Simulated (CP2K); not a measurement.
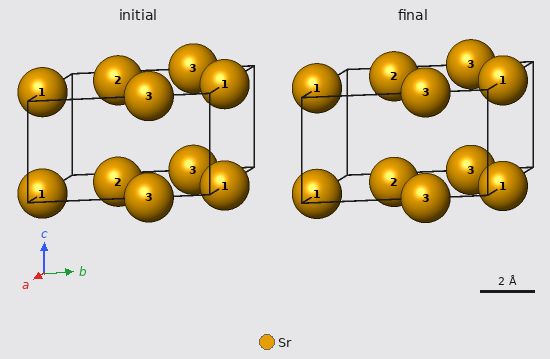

The structure of a crystal of Sr (set up in P-62m) before (left) and after (right) a relaxation, at one scale.

The picture is a spheres-only view of the cell of the calculation, seen slightly off an axis.

The run lets cell and atoms move.

Level of theory: CP2K 2026.2, Kohn-Sham DFT of a periodic cell, PBE, GTH-PBE with UZH-TZVP basis.

Input
```
&GLOBAL
  PROJECT sr_vcrelax
  RUN_TYPE CELL_OPT
  PRINT_LEVEL LOW
&END GLOBAL
&FORCE_EVAL
  METHOD QS
  STRESS_TENSOR ANALYTICAL
  &DFT
    BASIS_SET_FILE_NAME BASIS_MOLOPT_UZH
    POTENTIAL_FILE_NAME POTENTIAL_UZH
    &MGRID
      CUTOFF 600
      REL_CUTOFF 60
      NGRIDS 5
    &END MGRID
    &QS
      METHOD GPW
      EPS_DEFAULT 1.0E-10
      EXTRAPOLATION USE_PREV_P
    &END QS
    &KPOINTS
      SCHEME MONKHORST-PACK 5 5 7
      GAMMA_CENTERED T
    &END KPOINTS
    &SCF
      SCF_GUESS ATOMIC
      EPS_SCF 1.0E-6
      MAX_SCF 100
      ADDED_MOS 12
      CHOLESKY OFF
      EPS_EIGVAL 1.0E-7
      &DIAGONALIZATION ON
        ALGORITHM STANDARD
      &END DIAGONALIZATION
      &MIXING ON
        METHOD BROYDEN_MIXING
        ALPHA 0.4
        BETA 1.5
        NBUFFER 8
      &END MIXING
      &SMEAR ON
        METHOD FERMI_DIRAC
        ELECTRONIC_TEMPERATURE 580.23
      &END SMEAR
    &END SCF
    &XC
      &XC_FUNCTIONAL PBE
      &END XC_FUNCTIONAL
    &END XC
    &PRINT
      &KPOINTS ON
      &END KPOINTS
      &MULLIKEN ON
        &EACH
          CELL_OPT 0
        &END EACH
        ADD_LAST NUMERIC
      &END MULLIKEN
      &MO ON
        ENERGIES T
        OCCUPATION_NUMBERS T
        &EACH
          QS_SCF 0
          CELL_OPT 0
        &END EACH
        ADD_LAST NUMERIC
      &END MO
      &LOWDIN ON
        &EACH
          CELL_OPT 0
        &END EACH
        ADD_LAST NUMERIC
      &END LOWDIN
      &HIRSHFELD ON
        SHAPE_FUNCTION DENSITY
        &EACH
          CELL_OPT 0
        &END EACH
        ADD_LAST NUMERIC
      &END HIRSHFELD
    &END PRINT
  &END DFT
  &SUBSYS
    &CELL
      A 7.0659524677 0.0000000000 0.0000000000
      B -3.5329762338 6.1192943389 0.0000000000
      C 0.0000000000 0.0000000000 3.8166326050
      PERIODIC XYZ
    &END CELL
    &COORD
      SCALED
      Sr  0.6657832900 0.0000000000 0.0000000000
      Sr  0.3342167100 0.3342167100 0.0000000000
      Sr  0.0000000000 0.6657832900 0.0000000000
    &END COORD
    &KIND Sr
      BASIS_SET TZVP-MOLOPT-PBE-GTH-q10
      POTENTIAL GTH-PBE-q10
    &END KIND
    &PRINT
      &ATOMIC_COORDINATES ON
      &END ATOMIC_COORDINATES
      &CELL ON
      &END CELL
    &END PRINT
  &END SUBSYS
  &PRINT
    &FORCES ON
    &END FORCES
    &STRESS_TENSOR ON
    &END STRESS_TENSOR
  &END PRINT
&END FORCE_EVAL
&MOTION
  &CELL_OPT
    OPTIMIZER BFGS
    MAX_ITER 40
    MAX_FORCE [eV*angstrom^-1] 0.03
    RMS_FORCE [eV*angstrom^-1] 0.03
    MAX_DR 1.0E-2
    RMS_DR 1.0E-2
    EXTERNAL_PRESSURE [bar] 0.0
    PRESSURE_TOLERANCE [bar] 200
    KEEP_SPACE_GROUP T
  &END CELL_OPT
  &PRINT
    &TRAJECTORY ON
    &END TRAJECTORY
    &CELL ON
    &END CELL
    &FORCES ON
    &END FORCES
    &STRESS ON
    &END STRESS
    &RESTART OFF
    &END RESTART
    &RESTART_HISTORY OFF
    &END RESTART_HISTORY
  &END PRINT
&END MOTION
```

Command:
```bash
OMP_NUM_THREADS=1 cp2k.psmp -i sr_vcrelax.inp -o sr_vcrelax.out
```

Describe what moved and what it gained.

Answer. The energy falls by 9.3 meV per atom in 9 geometry steps. Largest force component: 0.016 eV/Å at the start, 0.014 eV/Å at the end. No atom moves by more than 0.005 Å relative to the cell. Cell: a = b 7.066 → 7.193 Å (+1.8 %), c 3.817 → 3.977 Å (+4.2 %), γ 120.0° → 119.4°. Volume +8.6 %. Near-neighbour distances that change, for instance: Sr1–Sr1 3.817 → 3.977 Å, Sr1–Sr2 4.090 → 4.189 Å, Sr1–Sr2 (another image) 4.074 → 4.172 Å, Sr1–Sr3 4.090 → 4.152 Å. Within 0.06 Å the space group is P6/mmm at the start and Cmmm at the end; at a tighter tolerance it can be lower.

Cost: the PBE cell relaxation behind this (3 atoms in its input) took 3.9 min on one thread of Intel Xeon Platinum 8259CL (Skylake/Cascade Lake). The host was shared, so the time is rough.
